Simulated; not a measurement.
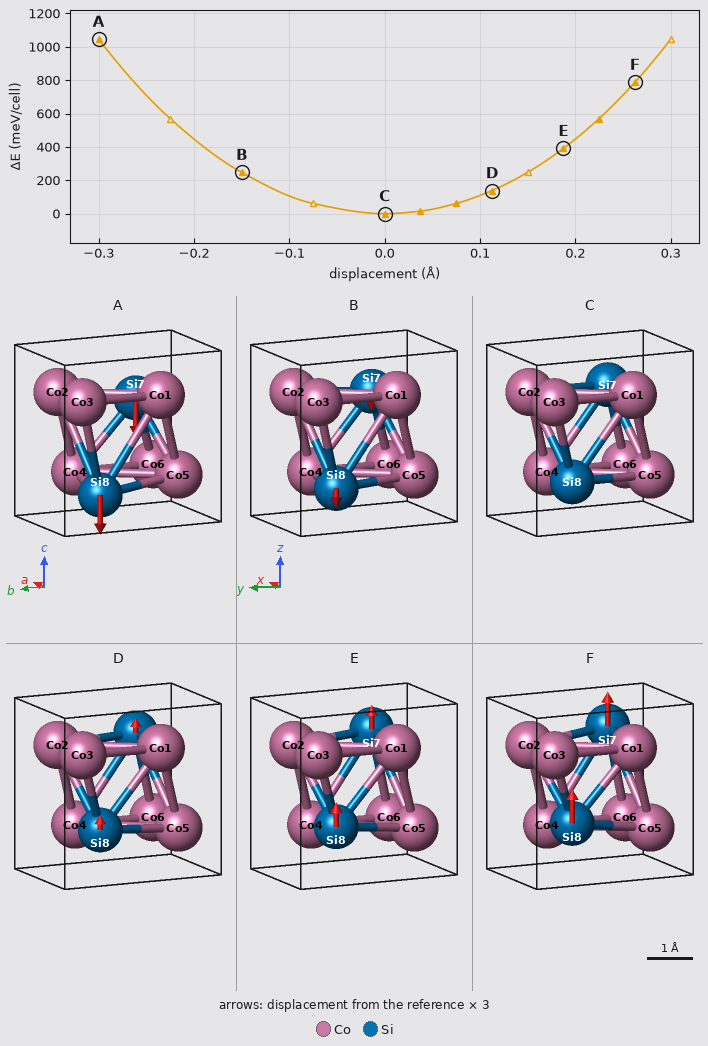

A scan of solid Co3Si (P6_3/mmc): the whole Si sublattice is shifted rigidly, along Cartesian [0 0 1], all else fixed. The lettered frames are marked on the plot. Hollow markers are points alike by symmetry, not computed again. The picture is a ball-and-stick view of the cell of the calculation, seen from a free direction. Red arrows: displacements from the reference.

Method: DFT PBEsol, scalar-relativistic, plane waves, PAW. Settings: plane-wave cutoff 420 eV; k-point mesh 12 × 12 × 10; occupations gaussian; smearing width 0.15 eV; no spin polarisation. Energies (free energies at the smearing named) are counted from the relaxed crystal.

Q: Describe the profile.

A: Of the computed points the lowest is at the displacement 0.00 Å, 0 meV/cell. The end points stand at 1045 meV/cell (−0.30 Å) and 1045 meV/cell (0.30 Å). A fit over the points gives a curvature at zero of about 22 eV/Å² per cell. The well is symmetric. At the highest point the shortest interatomic distance is 2.17 Å, against 2.41 Å in the reference. The distortion takes the space group from P6_3/mmc to P6_3mc.

The computed points:

```
displacement (Å)  ΔE (meV/cell)
         −0.3000           1045
         −0.2250            570
         −0.1500            248
         −0.0750             61
          0.0000              0
          0.0375             15
          0.0750             61
          0.1125            138
          0.1500            248
          0.1875            391
          0.2250            570
          0.2625            787
          0.3000           1045
```

Points that are alike by symmetry were computed once.

Limits of the set-up: an element that often carries a moment was run without spin polarisation.

Timing: 9 of the runs behind this (PBEsol single point; inputs of 8 atoms) took 5.5 to 14 s of wall time each (median 9.4 s), on 2 threads of AMD EPYC 9R45 (Zen 5). Launch command: `dft run input.yaml --threads 2 --pin off --max-ram 5120MiB --backend cpu --events-out ev --progress --plain --runs-dir out`. The hosts were shared, and the program was a development build.
